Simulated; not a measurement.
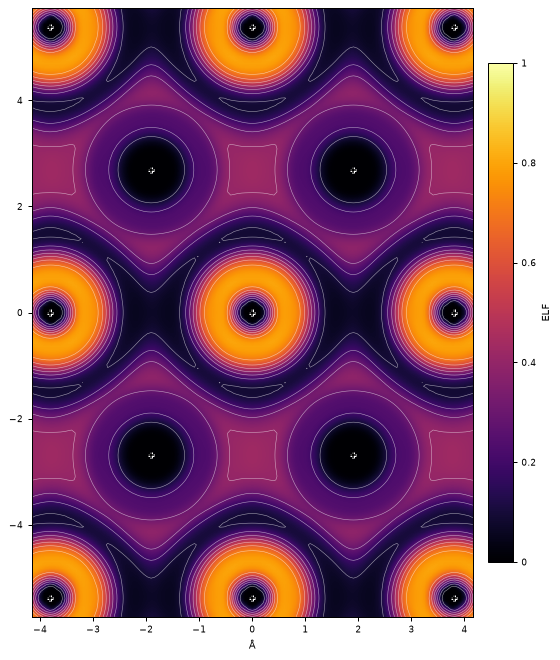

The electron localisation function on a plane through atoms (crosses mark nuclei in the plane).

These are results of Kohn-Sham DFT of a periodic cell, PBE, built-in PAW, not measurements.

Candidates:
A. Si2Ni, a = 5.41 Å, b = 5.41 Å, c = 5.41 Å, α = 90.00°, β = 90.00°, γ = 90.00°. Space group Fm-3m; computed pressure about 4 GPa in this cell; the program warned that a starting moment wasn't kept; spin-polarised, but the moments vanished.
B. EuZn, a = 3.81 Å, b = 3.81 Å, c = 3.81 Å, α = 90.00°, β = 90.00°, γ = 90.00°. Space group Pm-3m; no Hubbard U on the f states and no spin–orbit coupling; spin-polarised.
C. Ir, a = 2.71 Å, b = 2.71 Å, c = 3.91 Å, α = 90.00°, β = 90.00°, γ = 90.00°. Space group I4/mmm; computed pressure about 4 GPa in this cell.

Which candidate gave the map?

Candidate B: EuZn on the (11̄0) plane of the conventional cell, which holds Eu and Zn. Eu–Zn (3.30 Å): the ELF is about 0.15 at the midpoint: no localised pair shows between them.

Time and hardware: 3 timed runs behind this (PBE single point) took 1.5 to 3 s of wall time each, on 2 threads of Arm Neoverse V1 or Arm Neoverse V2. The hosts were shared, so the times are rough. The program was a development build.
